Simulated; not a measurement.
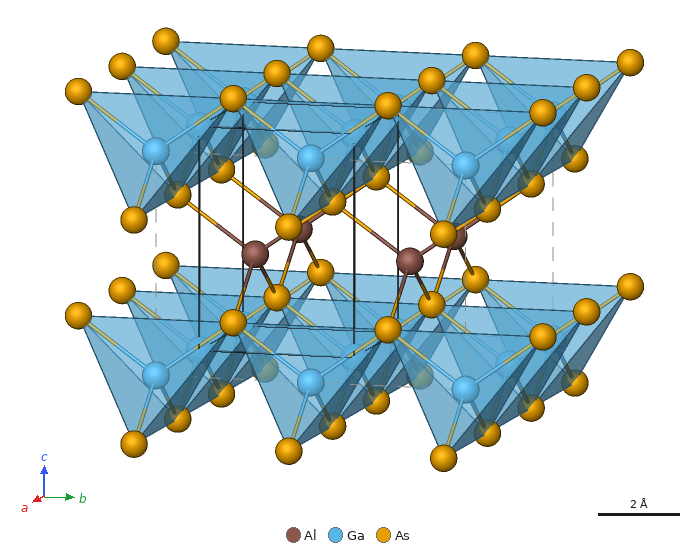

View slightly off an axis, drawn as a polyhedral model. Solid lines give the conventional unit cell, repeated here 2×2×1 times. Some atoms of the next cells are drawn as well.

Sticks join Al–As up to 3.09 Å, As–Ga up to 3.10 Å (cut-off distances).

The composition is AlGaAs$_{2}$.

How many neighbours does Ga have, and of what kind?

Each Ga has four As in a tetrahedral arrangement at about 2.5 Å.

To which atoms is each As bonded?

Each As has two Al and two Ga in a tetrahedral arrangement (about 2.5 Å to Al, 2.5 Å to Ga).

Describe the connectivity.

The bonds build a three-dimensional framework.

Which coordination polyhedra are shown, and how do they join?

The polyhedra are GaAs4 tetrahedra; they share corners.

The structure comes from a structure listed in the Materials Project, with elements exchanged, so it need not be a known form of the compound. The final geometry of a relaxation with DFT r2SCAN, scalar-relativistic, plane waves, PAW is shown.

Cost: the r2SCAN cell relaxation behind this (4 atoms in its input) took 83 s of wall time on one thread of Arm Neoverse V2, with a peak memory of 0.56 GiB. Command: `dft run input.yaml --threads 1 --pin off --max-ram 2560MiB --backend cpu --events-out ev --progress --plain --runs-dir out`. The host was shared, and the program was a development build.
